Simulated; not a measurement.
Se

Input

```
crystal:
  lattice:
    - [4.2245145873, 0.0, 0.0]
    - [-2.1122572936, 3.6585369512, 0.0]
    - [0.0, 0.0, 4.94945]
  atoms:
    - { symbol: Se, position: [0.217, 0.0, 0.1666666667] }
    - { symbol: Se, position: [0.0, 0.217, 0.8333333333] }
    - { symbol: Se, position: [0.783, 0.783, 0.5] }
kpoints:
  mp_grid: { grid: [8, 8, 6] }
scf:
  occupations: { method: fermi_dirac, width: 0.03 }
hamiltonian:
  xc: lda
  pseudopotentials: { kind: paw }
output:
  forces: true
  stress: true
  eigenvalues: true
  efg: { contact_densities: true }
  write_density: true
  write_potential: true
  elf: true
  volumetric_format: npy
```

Launched as:

```sh
dft run input.yaml --threads 1 --pin off --max-ram 6144MiB --backend cpu --events-out ev --progress --plain --runs-dir out
```

Below, planes, directions and counts refer to the conventional cell (a = 4.22 Å, b = 4.22 Å, c = 4.95 Å, α = 90.00°, β = 90.00°, γ = 120.00°).

Space group P3₂21; changed on purpose from its base cell (equal xx and yy strain of -3 %, PAW files); not relaxed (largest force 1.6 eV/Å); computed pressure about 5 GPa in this cell.

All numbers below come from DFT, LDA, PAW with the program's default frozen-core files, scalar-relativistic.

Question: What will maps of the valence pseudo-density and electron localisation function show?

Answer: Se–Se (2.29 Å): ρ at the midpoint is about 0.74 e/Å³; the ELF peaks at about 0.70 between the atoms.

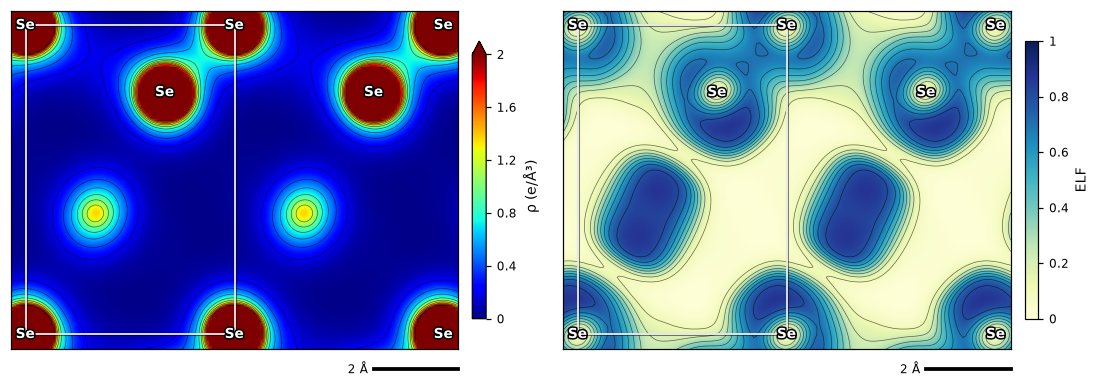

Computed valence pseudo-density and electron localisation function on the (110) plane of the conventional cell, in this order. Atoms just off the plane (Se, 0.7 Å away) can leave unmarked features too.

Core electrons are frozen (PAW), and the valence fields are smoothed inside the atomic spheres.

The run behind this (3 atoms in its input) needed 8 s of wall time on one thread of Intel Xeon Platinum 8488C (Sapphire Rapids), with a peak memory of 0.42 GiB. The host was shared, so the time is rough. The program was a development build.
